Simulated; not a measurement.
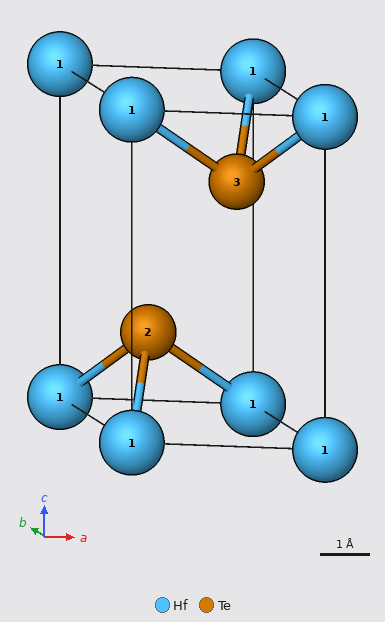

Figure 1. The input geometry (ball-and-stick view of the cell of the calculation, seen slightly off an axis; atoms are numbered from 1 in the order of the input). Near neighbours in the crystal (not all of them lie inside the picture): Hf has 6 Te at 2.89 Å; Te has 3 Hf at 2.89 Å.

## Single-point calculation of HfTe2

- system: HfTe2 (P-3m1, 3 atoms in the cell)
- method: DFT, PBE, PAW with the program's default frozen-core files, scalar-relativistic, no spin polarisation

The structure derives from a Materials Project entry. It belongs to a series of runs on one base structure; here: further holes in Te by PAW files. Figures and captions count atoms from 1; the log counts them from 0 in places.

## The program's output
```
Engine: dft, x86_64-unknown-linux-gnu
Pseudopotentials: kind: paw
Pseudopotential: Hf, paw, valence charge 26, recommended cutoff 420 eV (normal), Hf.paw
Pseudopotential: Te, paw, valence charge 16, recommended cutoff 420 eV (normal), Te.paw
Functional definition: PBE
  parameter kappa = 0.804
  parameter beta = 0.06672455060314922
  exchange = pbe_x(kappa = kappa, mu = beta*pi^2/3)
  correlation = pbe_c(beta = beta)
Crystal: 3 atoms, lattice volume = 97.073 Å³
Basis set: ecut = 420 eV, 1943 PW (Γ), exchange–correlation on 54×54×96 points (8 copies of the dense FFT grid, shifted against one another)
Bands: 35, of which v1, the nominal top of the filled ones, is band 29 counted from 1 (28 counted from 0)
Symmetry: 12 space group operations
Space group: P-3m1 (ITA 164), of the structure as read, at distance tolerance 4.6e-5 Å
k-points: 28 of 196
Non-local potential: Hf, projectors of the file, l = 0: 3, l = 1: 2, l = 2: 2, l = 3: 3
Non-local potential: Te, projectors of the file, l = 0: 2, l = 1: 2, l = 2: 2, l = 3: 2
PAW form: soft (Blöchl's): semilocal exchange-correlation on the pseudo side does not see the compensation charge
PAW one-centre angular grid: Hf, 590 points (default); XC on 64 Gauss nodes
PAW one-centre angular grid: Te, 590 points (default); XC on 64 Gauss nodes
Initial density: superposition of atomic densities (neutral atoms: chi_scale 0, normalization atom), corrected by the library's trained network
Initial wavefunctions: pseudopotential atomic-orbital guess
Functional: x = pbe(κ = 0.804, μ = 0.2195149727645171), c = pbe(β = 0.06672455060314922)
SCF iter   1: F=—  HF=-29683.750728 eV  |F-HF|=—  |Δ(HF+E_count)|=         —  Δρ=1.26e-3  dr2=1.52e-3  ethr=1.77e-3  ⟨swp⟩=6.0  Hψ=3785  notcnv=0
preconditioner: auto → LDOS  [metal: Δε(μ)=0.058 eV  Ē_g=11.449 eV  σ=0.082 eV  W_gap=0.18  n_scr=22 (ndim 8)  ℏωp=20.6 eV  f_vac=0.110  D(μ)=0.74/eV (n_scr^D=2)  β→1.0]
SCF iter   2: F=—  HF=-29683.751491 eV  |F-HF|=—  |Δ(HF+E_count)|=   7.63e-4  Δρ=5.40e-4  dr2=5.53e-4  ethr=2.62e-6  ⟨swp⟩=2.8  Hψ=2062  notcnv=0
SCF iter   3: F=—  HF=-29683.751332 eV  |F-HF|=—  |Δ(HF+E_count)|=   1.59e-4  Δρ=2.53e-4  dr2=1.11e-4  ethr=9.54e-7  ⟨swp⟩=2.0  Hψ=1765  notcnv=0
SCF iter   4: F=—  HF=-29683.751306 eV  |F-HF|=—  |Δ(HF+E_count)|=   2.59e-5  Δρ=6.10e-5  dr2=5.67e-6  ethr=1.91e-7  ⟨swp⟩=2.0  Hψ=1758  notcnv=0
SCF iter   5: F=—  HF=-29683.751293 eV  |F-HF|=—  |Δ(HF+E_count)|=   1.34e-5  Δρ=1.15e-5  dr2=2.95e-7  ethr=9.77e-9  ⟨swp⟩=2.0  Hψ=1762  notcnv=0
SCF iter   6: F=-29683.751293 eV  HF=-29683.751293 eV  |F-HF|=5.69e-9  |Δ(HF+E_count)|=   9.13e-8  Δρ=3.98e-6  dr2=2.76e-8  ethr=1.72e-10  ⟨swp⟩=10.6  Hψ=6943  notcnv=0
SCF 1 converged in 6 iterations: F = -29683.751293 eV  dr2 = 2.76e-8
  greatest PAW one-centre occupation: 0.998 electrons in one spin orbital (limit 2), on the Hf atom at site 0 (counted from 0), in its partial waves of l = 0
── core hole 1/2: 3d of Te 1 ──
── 3d of Te 1: 572.198 eV over the cell without the hole, in 13 iterations ──
── core hole 2/2: 3p of Te 1 ──
── 3p of Te 1: 815.268 eV over the cell without the hole, in 13 iterations ──
SCF converged after 6 iterations
Free energy (F): -29683.751293 eV
Harris-Foulkes:  -29683.751293 eV  (|F-HF|=5.69e-9)
Internal energy: -29683.734991 eV  (E = F + TS)
E sigma→0 (E₀):  -29683.743142 eV
Entropy (-TS):   -0.016302 eV (-5.434 meV/atom)
Fermi energy:    10.181060 eV
--- Per-component energies (eV) ---
  E_band       = -707.322075
  E_kinetic    = 781.286675
  E_local      = -10685.205282  (includes V_loc(G=0)·N_el)
  E_nonlocal   = -1864.484967
  E_hartree    = 5434.577434
  E_xc         = -547.571596
  E_vxc        = -473.134297  (∫ρ·V_xc dr)
  E_paw        = -16251.608646  (= ΣΔE_a)
  E_vpaw       = 665.050638  (= ΣTr[D̂ρ^β])
  E_aug_tail   = -0.000359  (compensation charges beyond the density's cutoff)
  E_ewald      = -6550.728250
  E_smearing   = -0.016302  (= −TS)
  E_closure    = 0.000000  (closes the sum)
  Σ components = -29683.751293   (vs F -29683.751293, Δ=0.00e0)
--- Forces (eV/Å), atoms counted from 1 ---
  atom   1  Hf     0.00000000    -0.00000000     0.00000000
  atom   2  Te    -0.00000000     0.00000000     0.22831400
  atom   3  Te     0.00000000    -0.00000000    -0.22831400
  max |Σ_I F_I| component: 1.16e-18 eV/Å
--- Stress (GPa, compression-positive) ---
        0.253713      -0.000000      -0.000000
       -0.000000       0.253713       0.000000
       -0.000000       0.000000       1.508225
  P = ⅓ Tr σ = 0.6719 GPa (6.719 kbar)
--- Band table (eV; the first three rows and the last of 28) ---
  k-point 0: bands = ["-52.7567", "-26.2001", "-26.2001", "-26.1967", "-26.1967", "-26.1784", "-26.1784", "-26.1774", "-26.1774", "-26.1676", "-26.1667", "-21.3708", "-21.3630", "-21.3630", "-2.7495", "-2.7292", "-2.7269", "-2.7151", "-2.7151", "-2.7097", "-2.7097", "-1.8838", "-0.5901", "5.2446", "7.9882", "7.9882", "9.9560", "10.4844", "10.4844", "11.0516", "11.0725", "11.0725", "14.1753", "14.1753", "14.3328"]
  k-point 1: bands = ["-52.7567", "-26.2002", "-26.2002", "-26.1965", "-26.1965", "-26.1783", "-26.1783", "-26.1774", "-26.1774", "-26.1675", "-26.1668", "-21.3708", "-21.3630", "-21.3630", "-2.7497", "-2.7296", "-2.7269", "-2.7151", "-2.7151", "-2.7097", "-2.7097", "-1.8033", "-0.7338", "5.6447", "8.0052", "8.0052", "8.9433", "10.4185", "10.4185", "11.0659", "11.0659", "11.3962", "14.3294", "14.3294", "14.6411"]
  k-point 2: bands = ["-52.7567", "-26.2004", "-26.2004", "-26.1964", "-26.1964", "-26.1781", "-26.1781", "-26.1775", "-26.1775", "-26.1672", "-26.1670", "-21.3708", "-21.3630", "-21.3630", "-2.7499", "-2.7299", "-2.7269", "-2.7151", "-2.7151", "-2.7097", "-2.7097", "-1.6990", "-0.8980", "6.2454", "7.9934", "8.0227", "8.0227", "10.3546", "10.3546", "11.0590", "11.0590", "11.5220", "14.4942", "14.4942", "14.7745"]
  k-point 27: bands = ["-52.7552", "-26.1995", "-26.1960", "-26.1952", "-26.1944", "-26.1796", "-26.1789", "-26.1779", "-26.1776", "-26.1646", "-26.1644", "-21.4168", "-21.3987", "-21.3487", "-2.7400", "-2.7364", "-2.7193", "-2.7172", "-2.7163", "-2.7144", "-2.7091", "-0.3627", "-0.3210", "5.8224", "6.3552", "6.8497", "7.5347", "8.1659", "8.2273", "11.5514", "11.7997", "12.4186", "13.7970", "14.8650", "15.8453"]
--- Core levels from the Fermi level (as output.core_levels.counted_from types it; a hole's nearest image at 4.0 Å) ---
  the holes have spin, as output.core_levels.add_spin types it
  atom         alike  shell      binding/eV   shift/eV difference/eV images/eV   SCF
  Te 1             2     3d         572.198     +0.000       572.198         –    13
  Te 1             2     3p         815.268     +0.000       815.268         –    13
  the dataset of Te with a 3d hole: scattering error 0.004 eV; free atom: scalar-relativistic, large and small components
  the two lines of Te's 3d: 3d3/2 +6.212 eV and 3d5/2 -4.142 eV off its levels, 2 : 3 in strength
  the dataset of Te with a 3p hole: scattering error 0.004 eV; free atom: scalar-relativistic, large and small components
  the two lines of Te's 3p: 3p1/2 +34.378 eV and 3p3/2 -17.189 eV off its levels, 1 : 2 in strength
```

## File rho_z.tsv
```
# z_ang	rho[e/angstrom^3]
# format = dft-planar-average/11
# lattice	3.992400152	0.000000000	0.000000000
# lattice	-1.996200076	3.457519954	0.000000000
# lattice	0.000000000	0.000000000	7.032362710
# sites	3
# site	72	0.000000000	0.000000000	0.000000000
# site	52	-0.000000000	2.305013303	1.739107869
# site	52	1.996200076	1.152506651	5.293254841
0.000000	1.986647e0
0.146508	1.827615e0
0.293015	1.430727e0
0.439523	9.755280e-1
0.586030	6.158791e-1
0.732538	4.076201e-1
0.879045	3.251927e-1
1.025553	3.346619e-1
1.172060	4.386992e-1
1.318568	6.355896e-1
1.465076	8.728895e-1
1.611583	1.058814e0
1.758091	1.109824e0
1.904598	9.993724e-1
2.051106	7.734079e-1
2.197613	5.217518e-1
2.344121	3.247451e-1
2.490628	2.099013e-1
2.637136	1.494404e-1
2.783644	1.085084e-1
2.930151	7.773829e-2
3.076659	5.619757e-2
3.223166	4.210601e-2
3.369674	3.427563e-2
3.516181	3.172740e-2
3.662689	3.427563e-2
3.809196	4.210601e-2
3.955704	5.619757e-2
4.102212	7.773829e-2
4.248719	1.085084e-1
4.395227	1.494404e-1
4.541734	2.099013e-1
4.688242	3.247451e-1
4.834749	5.217518e-1
4.981257	7.734079e-1
5.127764	9.993724e-1
5.274272	1.109824e0
5.420780	1.058814e0
5.567287	8.728895e-1
5.713795	6.355896e-1
5.860302	4.386992e-1
6.006810	3.346619e-1
6.153317	3.251927e-1
6.299825	4.076201e-1
6.446332	6.158791e-1
6.592840	9.755280e-1
6.739348	1.430727e0
6.885855	1.827615e0
```

## File v_z.tsv
```
# z_ang	v_es[eV]	v_tot[eV]
# format = dft-planar-average/11
# xc	pbe
# density_cutoff_ev	1680
# datasets	Hf=:simpson_from_first_knot:soft	Te=:simpson_from_first_knot:soft
# lattice	3.992400152	0.000000000	0.000000000
# lattice	-1.996200076	3.457519954	0.000000000
# lattice	0.000000000	0.000000000	7.032362710
# sites	3
# site	72	0.000000000	0.000000000	0.000000000
# site	52	-0.000000000	2.305013303	1.739107869
# site	52	1.996200076	1.152506651	5.293254841
0.000000	1.622147e0	-1.017144e1
0.146508	1.770468e0	-9.906525e0
0.293015	2.244647e0	-9.129450e0
0.439523	3.061273e0	-7.942180e0
0.586030	4.134891e0	-6.547049e0
0.732538	5.006176e0	-5.437216e0
0.879045	5.400995e0	-4.903760e0
1.025553	5.697655e0	-4.635222e0
1.172060	6.410013e0	-4.137781e0
1.318568	7.708146e0	-3.129966e0
1.465076	9.314814e0	-1.723672e0
1.611583	1.067904e1	-4.000742e-1
1.758091	1.125192e1	2.836717e-1
1.904598	1.087362e1	1.604866e-1
2.051106	9.905855e0	-3.890086e-1
2.197613	9.003689e0	-7.082743e-1
2.344121	8.734939e0	-2.734692e-1
2.490628	9.355875e0	1.079399e0
2.637136	1.069198e1	3.128186e0
2.783644	1.213662e1	5.265658e0
2.930151	1.312524e1	6.889226e0
3.076659	1.370919e1	8.038671e0
3.223166	1.407404e1	8.866938e0
3.369674	1.426977e1	9.356669e0
3.516181	1.433353e1	9.517913e0
3.662689	1.426977e1	9.356669e0
3.809196	1.407404e1	8.866938e0
3.955704	1.370919e1	8.038671e0
4.102212	1.312524e1	6.889226e0
4.248719	1.213662e1	5.265658e0
4.395227	1.069198e1	3.128186e0
4.541734	9.355875e0	1.079399e0
4.688242	8.734939e0	-2.734692e-1
4.834749	9.003689e0	-7.082743e-1
4.981257	9.905855e0	-3.890086e-1
5.127764	1.087362e1	1.604866e-1
5.274272	1.125192e1	2.836717e-1
5.420780	1.067904e1	-4.000742e-1
5.567287	9.314814e0	-1.723672e0
5.713795	7.708146e0	-3.129966e0
5.860302	6.410013e0	-4.137781e0
6.006810	5.697655e0	-4.635222e0
6.153317	5.400995e0	-4.903760e0
6.299825	5.006176e0	-5.437216e0
6.446332	4.134891e0	-6.547049e0
6.592840	3.061273e0	-7.942180e0
6.739348	2.244647e0	-9.129450e0
6.885855	1.770468e0	-9.906525e0
```

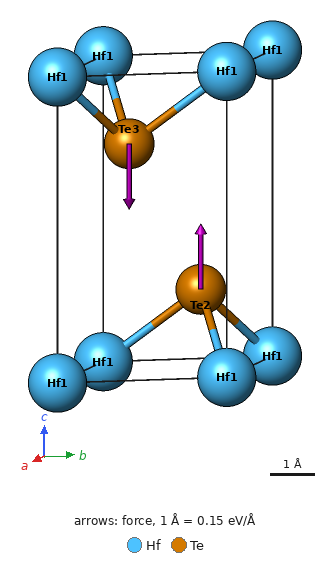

Figure 2. Forces on the atoms as pink arrows (ball-and-stick view of the cell of the calculation, seen slightly off an axis; atoms are numbered from 1 in the order of the input). The largest act on Te2, Te3 (0.23 eV/Å). The geometry is not a stationary point of this energy.

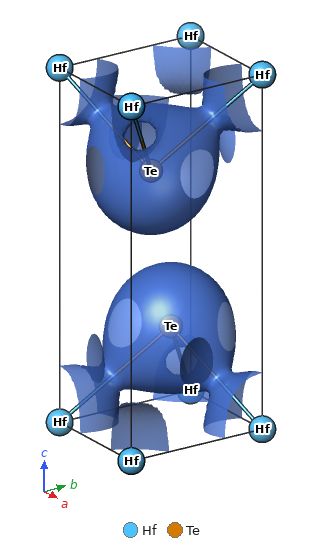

Figure 3. Isosurface of the valence pseudo-density at 0.3 e/Å³ (blue), seen slightly off an axis. Sticks mark near contacts. The outline is the cell set on symmetry axes. At this value the density is joined into sheets; it holds about 85 % of the electrons treated as valence (semicore included). On the grid the lowest density along these lines, outside the cores, is 0.34 e/Å³ (Hf–Te, 2.89 Å). Core electrons are frozen (PAW), so the fields are smoothed inside the atomic spheres.

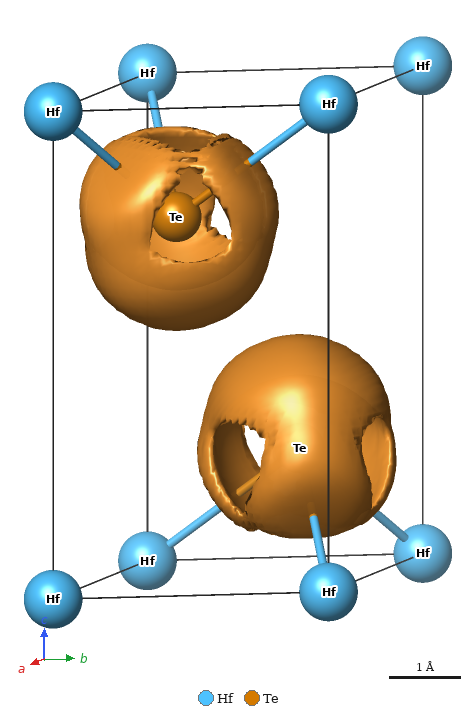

Figure 4. Isosurface of the ELF at 0.65 (orange), seen slightly off an axis. Only the valence region is drawn (cores and ρ < 0.01 e/Å³ removed). Sticks mark near contacts. The outline is the cell set on symmetry axes. Along the contacts the grid gives the following. Hf–Te (2.89 Å): the ELF is about 0.60 at the midpoint; a polar contact without a shared pair, in a metal.

This output came from the following input.

## The input
```yaml
crystal:
  lattice:
    - [3.9924001523, 0.0, 0.0]
    - [-1.9962000762, 3.457519954, 0.0]
    - [0.0, 0.0, 7.03236271]
  atoms:
    - { symbol: Hf, position: [0.0, 0.0, 0.0] }
    - { symbol: Te, position: [0.333333333, 0.666666667, 0.24730065] }
    - { symbol: Te, position: [0.666666667, 0.333333333, 0.75269935] }
kpoints:
  mp_grid: { grid: [7, 7, 4] }
scf:
  occupations: { method: fermi_dirac, width: 0.0816 }
hamiltonian:
  xc: pbe
  pseudopotentials: { kind: paw }
output:
  forces: true
  stress: true
  eigenvalues: true
  core_levels:
    shells: { Te: ["3d", "3p"] }
    counted_from: fermi_level
    add_spin: always
  write_density: true
  write_potential: true
  elf: true
  volumetric_format: npy
```

Run as:
```bash
dft run input.yaml --threads 1 --pin off --max-ram 2560MiB --backend cpu --events-out ev --progress --plain --runs-dir out
```

## Key numbers

- outcome: converged
- space group (tolerance 0.01 Å): P-3m1 (164)
- electrons treated: 58
- free energy: −29683.7513 eV
- Fermi energy: 10.181 eV
- pressure: 0.67 GPa
- largest force (length of the vector): 0.228 eV/Å
- hardware: 1 thread of Intel Xeon (Sapphire Rapids), 64 GiB of memory available, shared host
- wall time: 39 s
- peak memory: 0.59 GiB

## Notes

Spin–orbit coupling is left out, which matters for Hf.
